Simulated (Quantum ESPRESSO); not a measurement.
# TiAs (P6_3/mmc) in Quantum ESPRESSO: reference runs

How does TiAs come out in PBEsol? The cell is run as given and disturbed.

All numbers are computed with Quantum ESPRESSO 7.5; they aren't measurements. Logs are shortened: lines on timing, memory, paths and dates and some standing lists are left out, and cuts for length are marked.

## 1. The structure

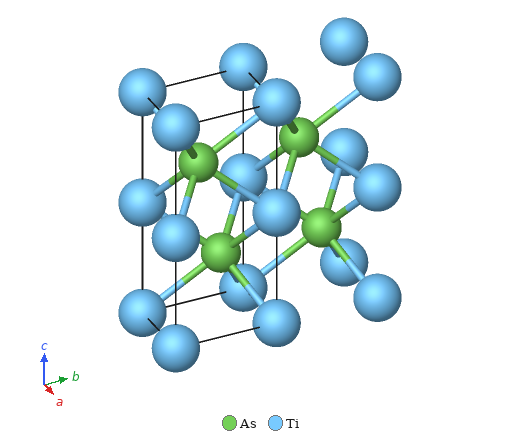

The structure, seen slightly off an axis (arsenic green, titanium blue).

The cell is a database's computed one.

## 2. Single point, PBEsol

pw.in

```
&CONTROL
  calculation = 'scf'
  prefix = 'pwscf'
  outdir = './tmp'
  pseudo_dir = './pseudo'
  tprnfor = .true.
  tstress = .true.
  disk_io = 'low'
/
&SYSTEM
  ibrav = 0
  celldm(1) = 8
  nat = 4
  ntyp = 2
  ecutwfc = 45
  ecutrho = 360
  nbnd = 25
  occupations = 'smearing'
  smearing = 'fd'
  degauss = 0.00367493
/
&ELECTRONS
  conv_thr = 8d-10
  electron_maxstep = 120
  mixing_beta = 0.5
/
ATOMIC_SPECIES
As    74.9216 as_pbesol_v1.uspp.F.UPF
Ti    47.8670 ti_pbesol_v1.4.uspp.F.UPF
CELL_PARAMETERS alat
  0.8693183083036   0.0000000000000   0.0000000000000
 -0.4346591541518   0.7528517389669   0.0000000000000
  0.0000000000000   0.0000000000000   1.4228851214419
ATOMIC_POSITIONS crystal
As     0.3333333333    0.6666666667    0.2500000000
As     0.6666666667    0.3333333333    0.7500000000
Ti     0.0000000000    0.0000000000    0.0000000000
Ti     0.0000000000    0.0000000000    0.5000000000
K_POINTS automatic
8 8 5 0 0 0
```

pp_density.in

```
&INPUTPP
  prefix = 'pwscf'
  outdir = './tmp'
  filplot = 'density.dat'
  plot_num = 0
/
&PLOT
  nfile = 1
  filepp(1) = 'density.dat'
  iflag = 3
  output_format = 6
  fileout = 'density.cube'
/
```

pp_potential.in

```
&INPUTPP
  prefix = 'pwscf'
  outdir = './tmp'
  filplot = 'potential.dat'
  plot_num = 11
/
&PLOT
  nfile = 1
  filepp(1) = 'potential.dat'
  iflag = 3
  output_format = 6
  fileout = 'potential.cube'
/
```

Potentials or basis: GBRV 1.5 PBEsol.

Launch:

```console
> OMP_NUM_THREADS=1 mpirun -n 2 pw.x -nk 2 -in pw.in > pw.out
> OMP_NUM_THREADS=1 mpirun -n 1 pp.x -in pp_density.in > pp_density.out
> OMP_NUM_THREADS=1 mpirun -n 1 pp.x -in pp_potential.in > pp_potential.out
```

pw.out:

```text
This program is part of the open-source Quantum ESPRESSO suite
     for quantum simulation of materials; please cite
         "P. Giannozzi et al., J. Phys.:Condens. Matter 21 395502 (2009);
         "P. Giannozzi et al., J. Phys.:Condens. Matter 29 465901 (2017);
         "P. Giannozzi et al., J. Chem. Phys. 152 154105 (2020);
     in publications or presentations arising from this work. More details at

     Message from routine setup:
     using ibrav=0 with symmetry is DISCOURAGED, use correct ibrav instead

     K-points division:     npool     =       2
     Subspace diagonalization in iterative solution of the eigenvalue problem:
     a serial algorithm will be used

     G-vector sticks info
     --------------------
     sticks:   dense  smooth     PW     G-vecs:    dense   smooth      PW
     Sum        1189     595    187                54885    19459    3141

     Using Slab Decomposition

     bravais-lattice index     =            0
     lattice parameter (alat)  =       8.0000  a.u.
     unit-cell volume          =     476.7910 (a.u.)^3
     number of atoms/cell      =            4
     number of atomic types    =            2
     number of electrons       =        34.00
     number of Kohn-Sham states=           25
     kinetic-energy cutoff     =      45.0000  Ry
     charge density cutoff     =     360.0000  Ry
     scf convergence threshold =      8.0E-10
     mixing beta               =       0.5000
     number of iterations used =            8  plain     mixing
     Exchange-correlation= SLA  PW   PSX  PSC
                           (   1   4  10   8   0   0   0)

     celldm(1)=   8.000000  celldm(2)=   0.000000  celldm(3)=   0.000000
     celldm(4)=   0.000000  celldm(5)=   0.000000  celldm(6)=   0.000000

     crystal axes: (cart. coord. in units of alat)
               a(1) = (   0.869318   0.000000   0.000000 )
               a(2) = (  -0.434659   0.752852   0.000000 )
               a(3) = (   0.000000   0.000000   1.422885 )

     reciprocal axes: (cart. coord. in units 2 pi/alat)
               b(1) = (  1.150327  0.664141 -0.000000 )
               b(2) = (  0.000000  1.328283  0.000000 )
               b(3) = (  0.000000 -0.000000  0.702797 )

     PseudoPot. # 1 for As read from file:
     as_pbesol_v1.uspp.F.UPF
     Pseudo is Ultrasoft + core correction, Zval =  5.0
     Generated by new atomic code, or converted to UPF format
     Using radial grid of  875 points,  6 beta functions with:
                l(1) =   0
                l(2) =   0
                l(3) =   1
                l(4) =   1
                l(5) =   2
                l(6) =   2
     Q(r) pseudized with  8 coefficients,  rinner =    1.300   1.300   1.300
                                                       1.300   1.300

     PseudoPot. # 2 for Ti read from file:
     ti_pbesol_v1.4.uspp.F.UPF
     Pseudo is Ultrasoft + core correction, Zval = 12.0
     Generated by new atomic code, or converted to UPF format
     Using radial grid of  851 points,  6 beta functions with:
                l(1) =   0
                l(2) =   0
                l(3) =   1
                l(4) =   1
                l(5) =   2
                l(6) =   2
     Q(r) pseudized with  6 coefficients,  rinner =    1.000   1.000   1.000
                                                       1.000   1.000

     atomic species   valence    mass     pseudopotential
     As                5.00    74.92160     As( 1.00)
     Ti               12.00    47.86700     Ti( 1.00)

     24 Sym. Ops., with inversion, found (12 have fractional translation)

   Cartesian axes

     site n.     atom                  positions (alat units)
         1        As     tau(   1) = (  -0.0000000   0.5019012   0.3557213  )
         2        As     tau(   2) = (   0.4346592   0.2509506   1.0671638  )
         3        Ti     tau(   3) = (   0.0000000   0.0000000   0.0000000  )
         4        Ti     tau(   4) = (   0.0000000   0.0000000   0.7114426  )

     number of k points=    30  Fermi-Dirac smearing, width (Ry)=  0.0037
                       cart. coord. in units 2pi/alat
        k(    1) = (   0.0000000   0.0000000   0.0000000), wk =   0.0062500
        k(    2) = (   0.0000000   0.0000000   0.1405595), wk =   0.0125000
        k(    3) = (   0.0000000   0.0000000   0.2811190), wk =   0.0125000
        k(    4) = (   0.0000000   0.1660353   0.0000000), wk =   0.0375000
        k(    5) = (   0.0000000   0.1660353   0.1405595), wk =   0.0750000
        k(    6) = (   0.0000000   0.1660353   0.2811190), wk =   0.0750000
[... 22 lines left out ...]
        k(   29) = (   0.2875817   0.6641414   0.1405595), wk =   0.0750000
        k(   30) = (   0.2875817   0.6641414   0.2811190), wk =   0.0750000

     Dense  grid:    54885 G-vectors     FFT dimensions: (  45,  45,  72)

     Smooth grid:    19459 G-vectors     FFT dimensions: (  30,  30,  50)

     Check: negative core charge=   -0.000005

     Initial potential from superposition of free atoms

     starting charge      31.9995, renormalised to      34.0000

     negative rho (up, down):  1.422E-03 0.000E+00
     Starting wfcs are   28 randomized atomic wfcs

     Self-consistent Calculation

     iteration #  1     ecut=    45.00 Ry     beta= 0.50
     Davidson diagonalization with overlap
     ethr =  1.00E-02,  avg # of iterations =  3.1

     negative rho (up, down):  1.455E-03 0.000E+00

     total energy              =    -318.24878999 Ry
     estimated scf accuracy    <       0.74040596 Ry

     iteration #  2     ecut=    45.00 Ry     beta= 0.50
     Davidson diagonalization with overlap
     ethr =  2.18E-03,  avg # of iterations =  4.1

     negative rho (up, down):  1.206E-03 0.000E+00

     total energy              =    -318.34670868 Ry
     estimated scf accuracy    <       0.97639356 Ry

     iteration #  3     ecut=    45.00 Ry     beta= 0.50
     Davidson diagonalization with overlap
     ethr =  2.18E-03,  avg # of iterations =  3.4

     negative rho (up, down):  1.079E-03 0.000E+00

     total energy              =    -318.53249624 Ry
     estimated scf accuracy    <       0.01510293 Ry

     iteration #  4     ecut=    45.00 Ry     beta= 0.50
     Davidson diagonalization with overlap
     ethr =  4.44E-05,  avg # of iterations =  3.2
[... 55 lines left out ...]
     negative rho (up, down):  1.033E-03 0.000E+00

     total energy              =    -318.53689886 Ry
     estimated scf accuracy    <       0.00000001 Ry

     iteration # 11     ecut=    45.00 Ry     beta= 0.50
     Davidson diagonalization with overlap
     ethr =  2.94E-11,  avg # of iterations =  3.0

     negative rho (up, down):  1.033E-03 0.000E+00

     total energy              =    -318.53689887 Ry
     estimated scf accuracy    <          1.3E-09 Ry

     iteration # 12     ecut=    45.00 Ry     beta= 0.50
     Davidson diagonalization with overlap
     ethr =  3.92E-12,  avg # of iterations =  4.0

     negative rho (up, down):  1.033E-03 0.000E+00

     End of self-consistent calculation

          k = 0.0000 0.0000 0.0000 (  2443 PWs)   bands (ev):

   -45.8096 -45.7810 -22.2257 -22.2257 -22.2022 -22.1946 -22.1946 -21.9177
    -1.5150   0.5959   5.2994   8.4228   8.4228   9.9296  11.0700  11.0700
    11.2281  11.2281  12.0871  12.1288  12.1288  12.8172  12.8172  14.3999
    16.6103

          k = 0.0000 0.0000 0.1406 (  2442 PWs)   bands (ev):

   -45.8068 -45.7837 -22.2227 -22.2227 -22.1976 -22.1976 -22.1755 -21.9454
    -1.3732   0.2817   5.8252   8.5662   8.5662   9.6603  10.5420  10.5420
    11.1769  11.1769  11.8062  12.2369  12.2369  13.3472  13.3472  13.7434
    16.3463

          k = 0.0000 0.0000 0.2811 (  2448 PWs)   bands (ev):

   -45.7997 -45.7909 -22.2150 -22.2150 -22.2054 -22.2054 -22.1053 -22.0174
    -0.9664  -0.3604   7.0738   8.5516   8.9890   8.9890   9.6678   9.6678
    11.4758  11.4758  11.8897  11.8897  11.9721  12.7527  14.5023  14.5023
    15.5927

          k = 0.0000 0.1660 0.0000 (  2435 PWs)   bands (ev):

   -45.8088 -45.7803 -22.2356 -22.2280 -22.2028 -22.1996 -22.1964 -21.9166
    -1.3210   0.6183   5.5431   8.2122   8.4670   9.6528  10.3414  10.3506
    10.5437  11.3744  12.1542  12.3752  12.6011  12.7981  13.4972  14.3583
    15.1737

          k = 0.0000 0.1660 0.1406 (  2435 PWs)   bands (ev):
[... 34 lines left out ...]
          k = 0.0000 0.4981 0.0000 (  2433 PWs)   bands (ev):

   -45.8054 -45.7771 -22.2831 -22.2422 -22.2393 -22.2052 -22.1871 -21.9113
    -0.0654   0.6823   6.2342   7.1455   7.7145   8.4493   8.6478   9.8385
     9.8845  12.0021  12.1873  12.5520  12.5661  12.7770  13.6278  14.0338
    15.4991

          k = 0.0000 0.4981 0.1406 (  2432 PWs)   bands (ev):

   -45.8027 -45.7798 -22.2792 -22.2461 -22.2360 -22.2085 -22.1612 -21.9381
     0.0047   0.6108   6.1738   6.8344   8.0925   8.5522   8.7669   9.6587
    10.1029  11.7449  12.1319  12.4773  12.6981  13.1639  13.4182  14.2207
    15.4264

          k = 0.0000 0.4981 0.2811 (  2432 PWs)   bands (ev):

   -45.7956 -45.7869 -22.2690 -22.2564 -22.2275 -22.2170 -22.0930 -22.0078
     0.1902   0.4223   6.1843   6.4233   8.6199   8.8420   8.8808   9.2550
    10.6142  11.2333  12.1803  12.3294  12.8532  13.0925  13.9294  14.4968
    14.8605

          k = 0.0000-0.6641 0.0000 (  2424 PWs)   bands (ev):

   -45.8047 -45.7765 -22.2929 -22.2503 -22.2416 -22.2070 -22.1845 -21.9101
     0.4429   0.5527   5.5872   7.5923   7.7764   8.2543   8.3826   9.7467
     9.8679  11.8641  12.3433  12.3732  12.6044  12.8449  13.2719  14.2229
    15.5190

          k = 0.0000-0.6641 0.1406 (  2416 PWs)   bands (ev):

   -45.8020 -45.7792 -22.2888 -22.2543 -22.2383 -22.2103 -22.1587 -21.9368
     0.4632   0.5515   5.6172   6.8373   8.3588   8.4456   8.4849   9.6492
     9.9948  11.7352  12.4024  12.5233  12.6499  12.9541  13.1774  14.3892
    15.2415

          k = 0.0000-0.6641 0.2811 (  2428 PWs)   bands (ev):

   -45.7949 -45.7862 -22.2782 -22.2650 -22.2297 -22.2190 -22.0909 -22.0061
     0.5062   0.5396   5.7745   6.1713   8.6098   8.7565   8.7760   9.2028
    10.6109  11.2985  12.4782  12.5611  12.7744  12.9600  13.6090  14.6229
    14.8718

          k = 0.1438 0.2491 0.0000 (  2445 PWs)   bands (ev):

   -45.8076 -45.7792 -22.2513 -22.2331 -22.2158 -22.2005 -22.1952 -21.9147
    -0.9541   0.6555   6.0065   7.8929   8.3739   8.7842   9.5858   9.6558
    10.3767  11.6558  12.2943  12.3598  12.7457  12.8435  14.2501  14.4642
    15.0709

          k = 0.1438 0.2491 0.1406 (  2440 PWs)   bands (ev):

   -45.8049 -45.7819 -22.2480 -22.2300 -22.2193 -22.2036 -22.1688 -21.9420
    -0.8347   0.4477   6.2713   8.1055   8.2778   8.6799   9.4049   9.5806
    10.7775  11.4649  11.9825  12.2666  12.7264  13.5215  13.9354  13.9732
    14.9189

          k = 0.1438 0.2491 0.2811 (  2433 PWs)   bands (ev):

   -45.7978 -45.7890 -22.2391 -22.2282 -22.2218 -22.2118 -22.0995 -22.0129
    -0.4985  -0.0195   6.8922   7.6350   8.6477   8.8764   9.2289   9.3169
    11.2758  11.3131  11.6091  11.8572  13.1263  13.2605  13.6450  14.2287
    14.6998

          k = 0.1438 0.4151 0.0000 (  2435 PWs)   bands (ev):

   -45.8059 -45.7776 -22.2726 -22.2412 -22.2335 -22.2069 -22.1889 -21.9120
    -0.3178   0.6975   6.8216   6.9949   7.6181   8.4044   8.8566   9.1423
    10.5547  12.1114  12.1466  12.5455  12.6817  12.6854  13.9046  14.2145
    15.2747
[... 57 lines left out ...]
          k = 0.2876 0.6641 0.0000 (  2422 PWs)   bands (ev):

   -45.8042 -45.7760 -22.2806 -22.2625 -22.2398 -22.2245 -22.1827 -21.9094
     0.6337   0.6500   6.1290   6.9847   7.2377   8.1172   8.1593   8.9417
    11.4125  12.1409  12.2038  12.3134  12.4171  13.0054  13.2910  14.4418
    14.5433

          k = 0.2876 0.6641 0.1406 (  2412 PWs)   bands (ev):

   -45.8015 -45.7787 -22.2767 -22.2589 -22.2437 -22.2282 -22.1570 -21.9359
     0.6400   0.6535   6.2059   6.8101   7.2241   8.2604   8.3457   8.7108
    11.4353  11.8375  12.0734  12.4593  12.7704  12.8930  13.1891  14.0235
    14.8732

          k = 0.2876 0.6641 0.2811 (  2413 PWs)   bands (ev):

   -45.7945 -45.7857 -22.2665 -22.2540 -22.2493 -22.2377 -22.0894 -22.0050
     0.6520   0.6574   6.3485   6.5357   7.4573   8.0037   8.6017   8.6135
    11.4133  11.5337  12.1785  12.5490  12.7268  12.9739  13.1878  13.6053
    15.6658

     the Fermi energy is    11.2922 ev

!    total energy              =    -318.53689887 Ry
     estimated scf accuracy    <          8.9E-12 Ry
     smearing contrib. (-TS)   =      -0.00259830 Ry
     internal energy E=F+TS    =    -318.53430057 Ry

     The total energy is F=E-TS. E is the sum of the following terms:
     one-electron contribution =    -100.59179733 Ry
     hartree contribution      =      62.74899345 Ry
     xc contribution           =     -98.56838887 Ry
     ewald contribution        =    -182.12310782 Ry

     convergence has been achieved in  12 iterations

     negative rho (up, down):  1.033E-03 0.000E+00

     Forces acting on atoms (cartesian axes, Ry/au):

     atom    1 type  1   force =     0.00000000    0.00000000   -0.00000000
     atom    2 type  1   force =    -0.00000000   -0.00000000    0.00000000
     atom    3 type  2   force =     0.00000000    0.00000000    0.00000000
     atom    4 type  2   force =     0.00000000    0.00000000    0.00000000

     Total force =     0.000000     Total SCF correction =     0.000000

     Computing stress (Cartesian axis) and pressure

     negative rho (up, down):  1.033E-03 0.000E+00
          total   stress  (Ry/bohr**3)                   (kbar)     P=      -31.62
  -0.00025294  -0.00000000   0.00000000          -37.21       -0.00        0.00
   0.00000000  -0.00025294   0.00000000            0.00      -37.21        0.00
   0.00000000  -0.00000000  -0.00013895            0.00       -0.00      -20.44

=------------------------------------------------------------------------------=
   JOB DONE.
=------------------------------------------------------------------------------=
```

Run time: 27 s. Hardware: 2 MPI ranks of Arm Neoverse V2, shared host; peak memory 0.32 GiB.

Results:

```
Free energy            : -4333.9153 eV
Pressure               : -3.2 GPa
Band gap on the k mesh : none (metal or under the smearing width)
```

Stress tensor (GPa, compression positive):
```
-3.72  0.00  0.00
 0.00 -3.72  0.00
 0.00  0.00 -2.04
```

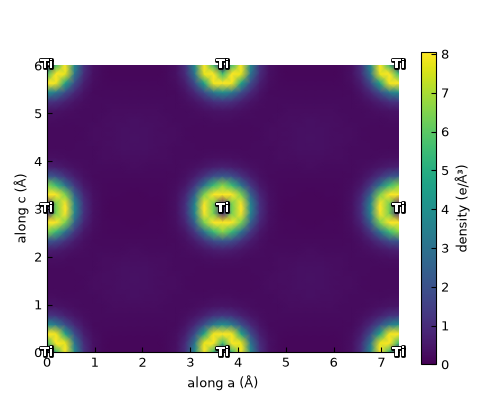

Electron density as the program wrote it (valence pseudo-density) in the ac plane at y = 0.000 (fractional), which holds Ti.

## 3. Single point, PBEsol (atoms moved at random, drawn with an rms of 0.05 Å)

pw.in

```
&CONTROL
  calculation = 'scf'
  prefix = 'pwscf'
  outdir = './tmp'
  pseudo_dir = './pseudo'
  tprnfor = .true.
  tstress = .true.
  disk_io = 'nowf'
/
&SYSTEM
  ibrav = 0
  nat = 4
  ntyp = 2
  ecutwfc = 45
  ecutrho = 360
  nbnd = 25
  occupations = 'smearing'
  smearing = 'fd'
  degauss = 0.00367493
/
&ELECTRONS
  conv_thr = 8d-10
  electron_maxstep = 120
  mixing_beta = 0.5
/
ATOMIC_SPECIES
As    74.9216 as_pbesol_v1.uspp.F.UPF
Ti    47.8670 ti_pbesol_v1.4.uspp.F.UPF
CELL_PARAMETERS angstrom
   3.6801875022    0.0000000000    0.0000000000
  -1.8400937511    3.1871358676    0.0000000000
   0.0000000000    0.0000000000    6.0236670400
ATOMIC_POSITIONS crystal
As     0.3456540000    0.6695430000    0.2464600000
As     0.6804810000    0.3479180000    0.7531990000
Ti    -0.0087400000   -0.0069200000   -0.0024760000
Ti     0.0037780000    0.0067430000    0.4826350000
K_POINTS automatic
8 8 5 0 0 0
```

Potentials or basis: GBRV 1.5 PBEsol.

Launch:

```console
> OMP_NUM_THREADS=1 mpirun -n 2 pw.x -nk 2 -in pw.in > pw.out
```

Wall time 94 s (2 MPI ranks of Arm Neoverse V2, shared host); peak memory 0.44 GiB.

It converged, with:

```yaml
Free_energy: -4333.8334 eV
Pressure: -2.5 GPa
Largest_force: 0.962 eV/Å
Band_gap_on_the_k_mesh: none (metal or under the smearing width)
```

Forces on the atoms (eV/Å):
```
As  -0.431 -0.052 -0.180
As  -0.188 -0.394 -0.635
Ti   0.410  0.467 -0.124
Ti   0.209 -0.022  0.939
```

Stress tensor (GPa, compression positive):
```
-3.56  0.48  0.06
 0.48 -2.50  0.15
 0.06  0.15 -1.58
```

Levels at points of the mesh, in eV from the Fermi level:
| k point | band 13 | band 14 | band 15 | band 16 | band 17 | band 18 | band 19 | band 20 | band 21 | band 22 |
| --- | --- | --- | --- | --- | --- | --- | --- | --- | --- | --- |
| (0.00, 0.00, 0.00) | -2.86 | -1.39 | -0.27 | -0.27 | -0.14 | -0.10 | 0.84 | 0.86 | 0.99 | 1.55 |
| (0.00, -0.50, 0.00) | -3.44 | -3.08 | -2.89 | -1.63 | -1.30 | 0.57 | 1.07 | 1.09 | 1.29 | 1.56 |
| (0.50, -0.50, 0.00) | -3.54 | -3.02 | -2.94 | -1.66 | -1.29 | 0.62 | 1.05 | 1.09 | 1.32 | 1.56 |
| (-0.50, 0.00, 0.00) | -3.50 | -3.04 | -2.92 | -1.53 | -1.43 | 0.59 | 1.07 | 1.08 | 1.31 | 1.56 |
